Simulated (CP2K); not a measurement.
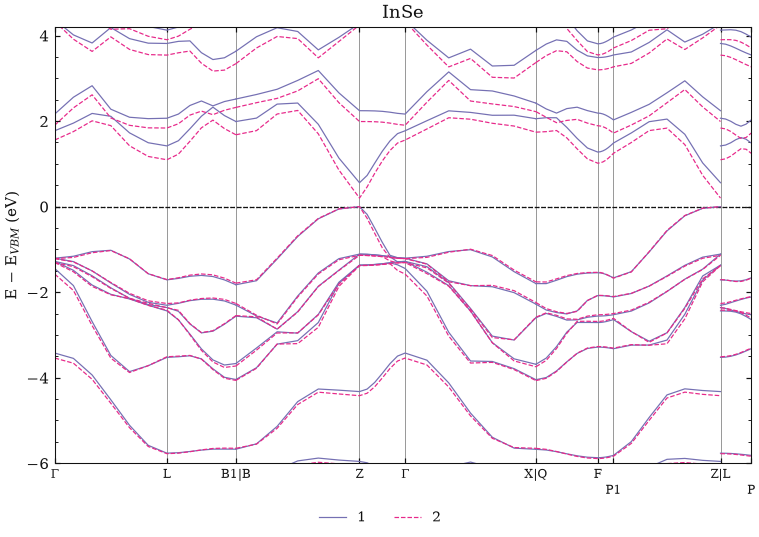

Band structures of InSe, space group R3m (No. 160), 4 atoms in the primitive cell (a = 4.000 Å, c = 25.320 Å (hexagonal axes)), by two methods on the same cell. Each is counted from its own valence-band top.

> Which curve is which? The methods: TB-mBJ, LDA.

1 is TB-mBJ; 2 is LDA. TB-mBJ gives a gap of 0.56 eV along the path and LDA gives a gap of 0.20 eV along the path.

Settings. TB-mBJ: POTENTIAL_UZH In GTH-PBE-q13, Se GTH-PBE-q6; TZVP-MOLOPT-PBE-GTH basis, no spin polarisation, no spin-orbit coupling, 8×8×8 k mesh, Fermi-Dirac smearing of 0.01 eV (CP2K). LDA: GTH_POTENTIALS In GTH-PADE-q13, Se GTH-PADE-q6; TZVP-MOLOPT-PBE-GTH basis, no spin polarisation, no spin-orbit coupling, 8×8×8 k mesh, Fermi-Dirac smearing of 0.05 eV (CP2K 2026.2).

In reduced coordinates of the cell that was run, L is (0.5, 0, 0), B1 is (0.5, 0.179, −0.179), B is (0.821, 0.5, 0.179), Z is (0.5, 0.5, 0.5), X is (0.34, 0, −0.34), Q is (0.66, 0.34, 0), F is (0.5, 0.5, 0), P1 is (0.66, 0.66, 0.179) and P is (0.821, 0.34, 0.34). Bands are joined in order of energy. The basis of atomic orbitals isn't converged, which shifts gaps and empty levels. Spin-orbit coupling is left out, which matters for In and Se. LDA, GGA and most meta-GGA functionals understate gaps. TB-mBJ: this is a model potential without an energy functional, so only levels have meaning. TB-mBJ: the potentials were made for another functional. TB-mBJ: with pseudopotentials the parameter c of TB-mBJ lacks the core density, which can leave the gap too small.

Wall times with 4 atoms in the input: LDA band structure, 55 s on 4 MPI ranks; TB-mBJ band structure, 5.4 min on 3 MPI ranks. They ran on Arm Neoverse V2. Launch command of the longer: `OMP_NUM_THREADS=1 mpirun -n 3 cp2k.psmp -i inse_bands.inp -o inse_bands.out`. This isn't a like-for-like benchmark. The hosts were shared, so the times are rough.
